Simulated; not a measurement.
## Run report: Ga₂O₃, geometry relaxation (part 2 of 3)

The same run, continued: Ga₂O₃ (10 atoms in the cell); DFT PBE, scalar-relativistic, plane waves, PAW, no spin polarisation; cutoff 420 eV, 10×10×6 k-mesh, Gaussian smearing of 0.02 eV. The structure derives from a Materials Project entry.

Geometry of the input (Å; fractional positions):
```
6.1402  -1.5238  0.0000
6.1402  1.5238  0.0000
-1.3841  0.0000  5.6503
Ga 0.3412  0.3412  0.6853
Ga 0.6588  0.6588  0.3147
Ga 0.9095  0.9095  0.2052
Ga 0.0905  0.0905  0.7948
O  0.5035  0.5035  0.7433
O  0.4965  0.4965  0.2567
O  0.8266  0.8266  0.4368
O  0.1734  0.1734  0.5632
O  0.1645  0.1645  0.1092
O  0.8355  0.8355  0.8908
```

**The program's output, continued**
```
SCF iter   1: F=—  HF=-18540.113423 eV  |F-HF|=—  |Δ(HF+E_count)|=         —  Δρ=7.43e-4  dr2=3.29e-5  ethr=1.18e-7  ⟨swp⟩=3.0  Hψ=57679  notcnv=0
preconditioner: auto → Resta (q_TF=auto, 2.631 Å⁻¹)  ε∞=4.6  [insulator: Δε(μ)=2.027 eV  Ē_g=17.447 eV  σ=0.020 eV  W_gap=1.00  n_scr=34 (ndim 8)  ℏωp=33.3 eV  f_vac=0.019  D(μ)=0.00/eV (n_scr^D=0)  ε∞_Penn≈4.6]
SCF iter   2: F=—  HF=-18540.117504 eV  |F-HF|=—  |Δ(HF+E_count)|=   4.08e-3  Δρ=3.74e-4  dr2=1.03e-5  ethr=3.74e-8  ⟨swp⟩=2.8  Hψ=16681  notcnv=0
SCF iter   3: F=—  HF=-18540.118693 eV  |F-HF|=—  |Δ(HF+E_count)|=   1.19e-3  Δρ=1.33e-4  dr2=1.03e-6  ethr=1.17e-8  ⟨swp⟩=2.8  Hψ=16794  notcnv=0
SCF iter   4: F=—  HF=-18540.118857 eV  |F-HF|=—  |Δ(HF+E_count)|=   1.64e-4  Δρ=1.07e-5  dr2=4.83e-8  ethr=1.17e-9  ⟨swp⟩=2.0  Hψ=16856  notcnv=0
SCF iter   5: F=—  HF=-18540.118857 eV  |F-HF|=—  |Δ(HF+E_count)|=   1.37e-7  Δρ=4.43e-6  dr2=3.72e-9  ethr=5.49e-11  ⟨swp⟩=2.0  Hψ=16468  notcnv=0
SCF iter   6: F=—  HF=-18540.118857 eV  |F-HF|=—  |Δ(HF+E_count)|=   1.65e-7  Δρ=1.00e-6  dr2=8.46e-10  ethr=4.23e-12  ⟨swp⟩=2.0  Hψ=16803  notcnv=0
SCF iter   7: F=—  HF=-18540.118857 eV  |F-HF|=—  |Δ(HF+E_count)|=   1.04e-9  Δρ=4.22e-7  dr2=1.81e-10  ethr=1.00e-12  ⟨swp⟩=2.0  Hψ=16139  notcnv=0
SCF iter   8: F=-18540.118857 eV  HF=-18540.118857 eV  |F-HF|=1.82e-11  |Δ(HF+E_count)|=  2.18e-11  Δρ=2.20e-7  dr2=4.39e-11  ethr=1.00e-12  ⟨swp⟩=6.0  Hψ=41856  notcnv=0
SCF 7 converged in 8 iterations: F = -18540.118857 eV  dr2 = 4.39e-11
relax step   7: F+E_penalty+E_count = -18540.11885717 eV  Δ(F+E_penalty+E_count) = -2.091e-2 eV  max|allowed force component| = 1.755e-3 eV/Å  Δτ_max = 0.0000 Å  P = +0.302 GPa  Ω = 109.440 Å³  stress off target by 3.25e-1 GPa  SCF on the basis re-selected at this cell (its energy is not comparable with the rows above)  (8 SCF iters)
basis re-selected at this cell: Δ(F+E_penalty+E_count) = -2.091e-2 eV, ΔP = +0.301 GPa vs the last step (what re-selecting the basis moved, of the pressure what is left beyond the Pulay correction that the steps carried, after the strain that the cell walked since its last selection, with what the two solves' SCF thresholds leave and, on support functions, any second-order correction that the steps lacked; it is no measure of the basis error at this ecutwfc). This SCF's stress stands 3.25e-1 GPa from its target on what of the cell is left free (relax.cell.stress_tol is 5.00e-2 GPa) and its largest allowed force component is 1.75e-3 eV/Å (relax.f_tol is 5.00e-3 eV/Å): not within both, so this SCF does not close the relaxation
Crystal: 10 atoms, lattice volume = 109.638 Å³
Basis set: ecut = 420 eV, 2141 PW (Γ), FFT grids on a1−a2, a2, a3, exchange–correlation on 48×90×80 points (8 copies of the dense FFT grid, shifted against one another)
iter 1 solved again at ethr=9.62e-8 eV; its pass at ethr=3.10e-3 eV (dr2=8.46e-5 eV) is discarded
SCF iter   1: F=—  HF=-18540.118013 eV  |F-HF|=—  |Δ(HF+E_count)|=         —  Δρ=3.89e-4  dr2=8.45e-5  ethr=9.62e-8  ⟨swp⟩=2.0  Hψ=35417  notcnv=0
preconditioner: auto → Resta (q_TF=auto, 2.630 Å⁻¹)  ε∞=4.6  [insulator: Δε(μ)=2.011 eV  Ē_g=17.431 eV  σ=0.020 eV  W_gap=1.00  n_scr=34 (ndim 8)  ℏωp=33.3 eV  f_vac=0.020  D(μ)=0.00/eV (n_scr^D=0)  ε∞_Penn≈4.6]
SCF iter   2: F=—  HF=-18540.118127 eV  |F-HF|=—  |Δ(HF+E_count)|=   1.14e-4  Δρ=1.65e-4  dr2=1.29e-5  ethr=9.61e-8  ⟨swp⟩=3.0  Hψ=17170  notcnv=0
SCF iter   3: F=—  HF=-18540.118127 eV  |F-HF|=—  |Δ(HF+E_count)|=   3.50e-7  Δρ=6.39e-5  dr2=2.98e-6  ethr=1.46e-8  ⟨swp⟩=2.0  Hψ=16070  notcnv=0
SCF iter   4: F=—  HF=-18540.118127 eV  |F-HF|=—  |Δ(HF+E_count)|=   3.45e-7  Δρ=1.95e-5  dr2=3.82e-7  ethr=3.38e-9  ⟨swp⟩=2.0  Hψ=14854  notcnv=0
SCF iter   5: F=-18540.118127 eV  HF=-18540.118127 eV  |F-HF|=1.38e-8  |Δ(HF+E_count)|=   5.64e-8  Δρ=1.05e-5  dr2=8.29e-8  ethr=3.01e-10  ⟨swp⟩=9.7  Hψ=59458  notcnv=0
SCF 8 converged in 5 iterations: F = -18540.118127 eV  dr2 = 8.29e-8
relax step   8: F+E_penalty+E_count = -18540.11812694 eV  Δ(F+E_penalty+E_count) = +7.302e-4 eV  max|allowed force component| = 1.455e-3 eV/Å  Δτ_max = 0.0024 Å  P = +0.012 GPa  Ω = 109.638 Å³  energy of the carried Pulay correction = -9.285e-4 eV  (5 SCF iters, dr2 threshold 2.65e-7 eV, accepted)
iter 1 solved again at ethr=5.30e-8 eV; its pass at ethr=3.10e-3 eV (dr2=4.67e-5 eV) is discarded
SCF iter   1: F=—  HF=-18540.118695 eV  |F-HF|=—  |Δ(HF+E_count)|=         —  Δρ=1.52e-4  dr2=6.76e-7  ethr=5.30e-8  ⟨swp⟩=3.1  Hψ=60696  notcnv=0
preconditioner: auto → Resta (q_TF=auto, 2.630 Å⁻¹)  ε∞=4.6  [insulator: Δε(μ)=2.012 eV  Ē_g=17.433 eV  σ=0.020 eV  W_gap=1.00  n_scr=34 (ndim 8)  ℏωp=33.3 eV  f_vac=0.020  D(μ)=0.00/eV (n_scr^D=0)  ε∞_Penn≈4.6]
SCF iter   2: F=—  HF=-18540.119053 eV  |F-HF|=—  |Δ(HF+E_count)|=   3.59e-4  Δρ=7.68e-5  dr2=1.79e-7  ethr=7.68e-10  ⟨swp⟩=2.0  Hψ=16720  notcnv=0
SCF iter   3: F=—  HF=-18540.119129 eV  |F-HF|=—  |Δ(HF+E_count)|=   7.55e-5  Δρ=1.42e-5  dr2=2.79e-8  ethr=2.03e-10  ⟨swp⟩=2.2  Hψ=13760  notcnv=0
SCF iter   4: F=—  HF=-18540.119131 eV  |F-HF|=—  |Δ(HF+E_count)|=   2.25e-6  Δρ=1.60e-6  dr2=1.33e-9  ethr=3.18e-11  ⟨swp⟩=2.0  Hψ=15972  notcnv=0
SCF iter   5: F=—  HF=-18540.119131 eV  |F-HF|=—  |Δ(HF+E_count)|=   1.40e-8  Δρ=6.76e-7  dr2=4.12e-10  ethr=1.51e-12  ⟨swp⟩=2.9  Hψ=18563  notcnv=0
SCF iter   6: F=-18540.119131 eV  HF=-18540.119131 eV  |F-HF|=7.28e-11  |Δ(HF+E_count)|=   2.47e-9  Δρ=1.63e-7  dr2=2.50e-11  ethr=1.00e-12  ⟨swp⟩=4.2  Hψ=44941  notcnv=0
SCF 9 converged in 6 iterations: F = -18540.119131 eV  dr2 = 2.50e-11
relax step   9: F+E_penalty+E_count = -18540.11913106 eV  Δ(F+E_penalty+E_count) = -1.004e-3 eV  max|allowed force component| = 1.567e-3 eV/Å  Δτ_max = 0.0000 Å  P = +0.018 GPa  Ω = 109.638 Å³  stress off target by 2.13e-2 GPa  SCF on the basis re-selected at this cell (its energy is not comparable with the rows above)  (6 SCF iters)
```

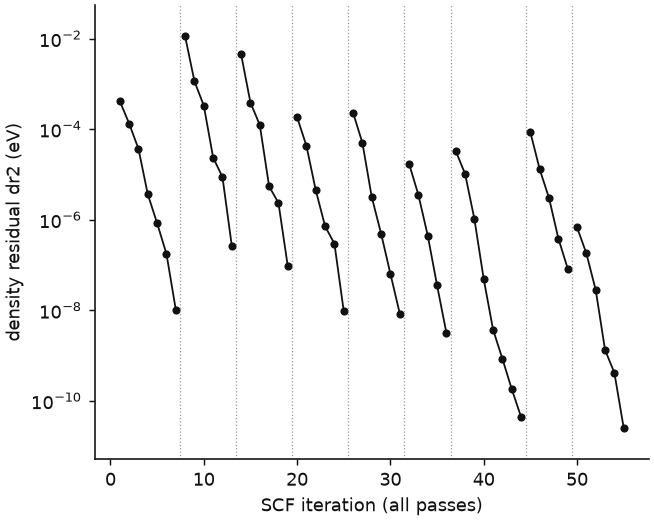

**Figure 1.** Convergence of the self-consistent field: density residual dr2 against the SCF iteration. The dotted lines part the SCF passes of the relaxation: geometry steps, rejected trials and re-solves on a re-selected basis. The 9 passes take 5 to 8 iterations each, 55 in all.

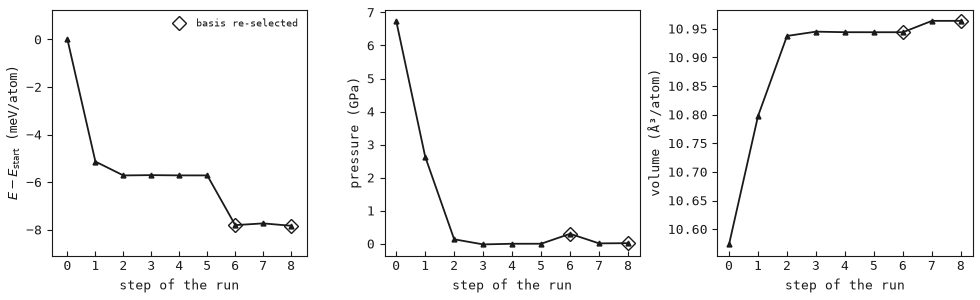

**Figure 2.** Progress of the relaxation, step by step (the first geometry is step 0 here and step 1 in the log).

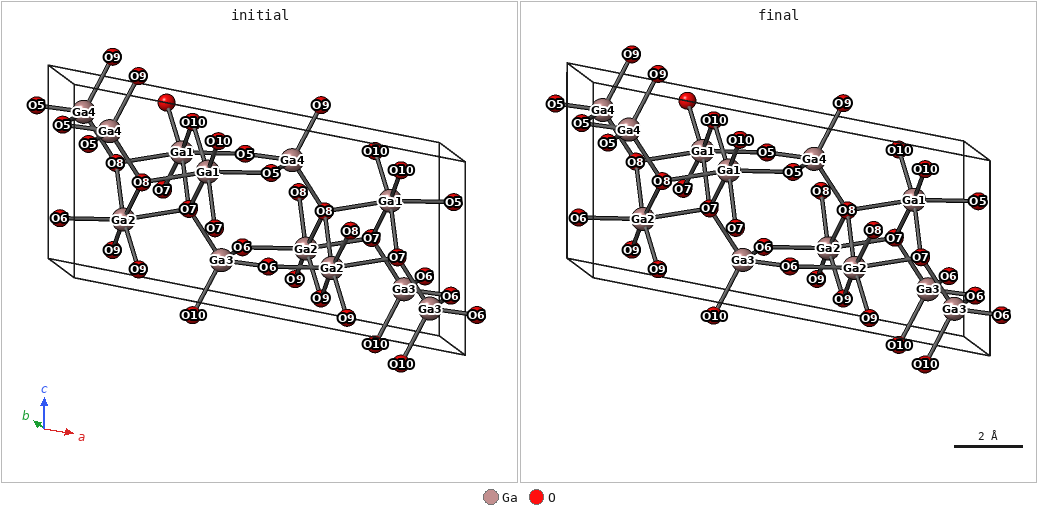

**Figure 3.** Before (left) and after (right) the relaxation, at one scale (ball-and-stick view of the cell 2 times as large as that of the calculation, set on its symmetry axes, with bonded neighbours outside it, seen slightly off an axis). After 6 geometry steps the energy has fallen by 7.7 meV per atom. Largest force component: 0.15 eV/Å at the start, 0.0016 eV/Å at the end. Pressure: 6.74 GPa at the start and 0.02 GPa at the end. The largest moves relative to the cell, 0.012 Å, are those of O9 and O10. Largest moves by element: O 0.012 Å, Ga 0.007 Å. Cell: a 12.280 → 12.454 Å (+1.4 %), b 3.048 → 3.083 Å (+1.2 %), c 5.817 → 5.878 Å (+1.0 %). Volume +3.7 %. Among the contacts that change: Ga1–O5 1.942 → 1.971 Å, Ga1–O7 2.079 → 2.108 Å, Ga1–O8 2.013 → 2.042 Å, Ga3–O7 1.872 → 1.895 Å. The space group stays C2/m (No. 12). The energy change given includes the shifts at the re-selections in mid-walk, which come without any move. A last SCF at the same geometry on a re-selected plane-wave basis shifts the energy by −0.1 meV per atom. (Atoms are counted from 1 in the order of the input.)

```
basis re-selected at this cell: Δ(F+E_penalty+E_count) = -1.004e-3 eV, ΔP = +0.006 GPa vs the last step (what re-selecting the basis moved, of the pressure what is left beyond the Pulay correction that the steps carried, after the strain that the cell walked since its last selection, with what the two solves' SCF thresholds leave and, on support functions, any second-order correction that the steps lacked; it is no measure of the basis error at this ecutwfc). This SCF's stress stands 2.13e-2 GPa from its target on what of the cell is left free (relax.cell.stress_tol is 5.00e-2 GPa) and its largest allowed force component is 1.57e-3 eV/Å (relax.f_tol is 5.00e-3 eV/Å): within both
SCF converged after 6 iterations
Free energy (F): -18540.119131 eV
Harris-Foulkes:  -18540.119131 eV  (|F-HF|=7.28e-11)
Internal energy: -18540.119131 eV  (E = F + TS)
E sigma→0 (E₀):  -18540.119131 eV
Fermi energy:    8.565084 eV
--- Per-component energies (eV) ---
  E_band       = -146.322670
  E_kinetic    = 1514.175846
  E_local      = -9271.242515  (includes V_loc(G=0)·N_el)
  E_nonlocal   = 2020.201716
  E_hartree    = 4150.812728
  E_xc         = -710.597936
  E_vxc        = -787.666423  (∫ρ·V_xc dr)
  E_paw        = -8942.042468  (= ΣΔE_a)
  E_vpaw       = -1923.431382  (= ΣTr[D̂ρ^β])
  E_aug_tail   = 0.014301  (compensation charges beyond the density's cutoff)
  E_ewald      = -7301.440802
  E_smearing   = -0.000000  (= −TS)
  E_closure    = -0.000000  (closes the sum)
  Σ components = -18540.119131   (vs F -18540.119131, Δ=0.00e0)
--- Forces (eV/Å), atoms counted from 1 ---
  atom   1  Ga     0.00083898    -0.00000000     0.00097476
  atom   2  Ga    -0.00083898     0.00000000    -0.00097476
  atom   3  Ga     0.00156732    -0.00000000     0.00018734
  atom   4  Ga    -0.00156732     0.00000000    -0.00018734
  atom   5  O      0.00081280    -0.00000000     0.00010487
  atom   6  O     -0.00081280     0.00000000    -0.00010487
  atom   7  O     -0.00044286    -0.00000000    -0.00052646
  atom   8  O      0.00044286     0.00000000     0.00052646
  atom   9  O      0.00025833    -0.00000000     0.00005507
  atom  10  O     -0.00025833     0.00000000    -0.00005507
  max |Σ_I F_I| component: 1.08e-19 eV/Å
--- Stress (GPa, compression-positive) ---
        0.021288       0.000000      -0.000638
        0.000000       0.018930      -0.000000
       -0.000638      -0.000000       0.013938
  P = ⅓ Tr σ = 0.0181 GPa (0.181 kbar)
--- Band table (eV; the first three rows and the last of 172) ---
  k-point 0: bands = ["-11.0494", "-10.0014", "-9.9727", "-9.8699", "-9.4256", "-9.4235", "-5.4230", "-5.3943", "-5.3897", "-5.3322", "-5.2423", "-5.2420", "-5.2268", "-5.2262", "-5.1670", "-5.0612", "-5.0491", "-5.0457", "-5.0276", "-5.0133", "-5.0065", "-4.9694", "-4.9580", "-4.8426", "-4.7148", "-4.6451", "0.7458", "1.7811", "2.8639", "3.5613", "4.1807", "4.9775", "5.1097", "5.4225", "5.6418", "5.6991", "5.9657", "6.0136", "6.5847", "6.8621", "6.9026", "7.0932", "7.2732", "7.5382", "9.5708", "12.9338", "13.8526", "14.0265", "15.1165", "15.9732", "16.5573", "16.7760", "18.5475", "19.5822"]
  k-point 1: bands = ["-11.0029", "-10.0901", "-9.9818", "-9.8231", "-9.4681", "-9.3926", "-5.4160", "-5.3953", "-5.3904", "-5.3315", "-5.2814", "-5.2359", "-5.2354", "-5.2176", "-5.1650", "-5.0634", "-5.0575", "-5.0534", "-5.0399", "-5.0190", "-5.0055", "-4.9583", "-4.9570", "-4.8240", "-4.7731", "-4.5503", "0.8619", "1.9206", "2.7310", "3.5807", "4.2315", "4.9784", "5.2126", "5.3706", "5.5872", "5.6351", "5.8805", "5.9714", "6.4610", "6.9102", "6.9189", "6.9242", "7.2380", "7.3206", "10.0688", "13.0609", "13.7014", "14.1219", "14.9618", "16.1015", "16.3485", "16.9642", "18.7880", "19.6088"]
  k-point 2: bands = ["-10.8818", "-10.2690", "-9.9936", "-9.7551", "-9.5010", "-9.3901", "-5.3990", "-5.3967", "-5.3921", "-5.3366", "-5.3266", "-5.2734", "-5.2218", "-5.1976", "-5.1656", "-5.0753", "-5.0717", "-5.0671", "-5.0540", "-5.0221", "-5.0040", "-4.9556", "-4.9380", "-4.8261", "-4.7914", "-4.4441", "1.1949", "2.1215", "2.5343", "3.5315", "4.3808", "5.0049", "5.0394", "5.4024", "5.5076", "5.6342", "5.7210", "6.0133", "6.2207", "6.4372", "6.9239", "6.9983", "7.0430", "7.2799", "11.0209", "12.8641", "13.6753", "14.2715", "14.9723", "15.5473", "16.8620", "17.1148", "19.0178", "19.1917"]
  k-point 171: bands = ["-10.6690", "-10.3050", "-10.1465", "-9.8388", "-9.5524", "-9.3367", "-5.4071", "-5.4014", "-5.4003", "-5.3804", "-5.3283", "-5.3254", "-5.2227", "-5.2074", "-5.1822", "-5.1681", "-5.0847", "-5.0832", "-5.0620", "-5.0554", "-5.0016", "-4.9789", "-4.9535", "-4.9016", "-4.4255", "-4.2805", "2.0232", "2.2719", "2.4604", "2.9645", "4.0806", "4.5391", "4.7621", "4.9929", "5.2052", "5.4963", "5.7682", "6.3479", "6.6424", "6.8551", "6.9232", "6.9243", "6.9753", "7.5489", "12.3172", "12.5425", "13.3831", "13.6661", "14.3739", "15.0210", "17.0655", "17.4433", "18.9549", "19.3038"]
--- Relaxed structure (7 steps of the walk, 7 accepted, 2 SCFs on fresh bases) ---
  F+E_penalty+E_count = -18540.11913106 eV   max|allowed force component| = 1.567e-3 eV/Å   (the final SCF, on the basis selected at the relaxed cell)
  cell:  # Å, volume = 109.6382 Å³
    - [6.227096964665548, -1.5416465314146588, 0.006223724723779502]
    - [6.227096964665548, 1.5416465314146588, 0.006223724723779492]
    - [-1.397983734721664, -1.9513859241205678e-17, 5.70893726613817]
  atoms:
    - { symbol: Ga, position: [0.3414969633239606, 0.3414969633239606, 0.6858233474864542] }
    - { symbol: Ga, position: [0.6585030366760393, 0.6585030366760393, 0.31417665251354576] }
    - { symbol: Ga, position: [0.9100736974285543, 0.9100736974285543, 0.20527226510470742] }
    - { symbol: Ga, position: [0.08992630257144568, 0.08992630257144567, 0.7947277348952926] }
    - { symbol: O, position: [0.5039752963919244, 0.5039752963919244, 0.743311454778282] }
    - { symbol: O, position: [0.4960247036080755, 0.4960247036080755, 0.25668854522171825] }
    - { symbol: O, position: [0.8263047158761845, 0.8263047158761845, 0.435665755012059] }
    - { symbol: O, position: [0.17369528412381557, 0.17369528412381557, 0.5643342449879409] }
    - { symbol: O, position: [0.1635091309382883, 0.1635091309382883, 0.10920192080790529] }
    - { symbol: O, position: [0.8364908690617117, 0.8364908690617117, 0.8907980791920946] }
```

Run time: a run of the PBE cell relaxation behind this (10 atoms in its input) needed 35 s on 8 threads of Intel Xeon 6975P-C (Granite Rapids), with a peak memory of 1.2 GiB. The command was `dft run input.yaml --threads 8 --pin off --max-ram 20480MiB --backend cpu --events-out ev --progress --plain --runs-dir out`. The host was shared, so the time is rough. The program was a development build.
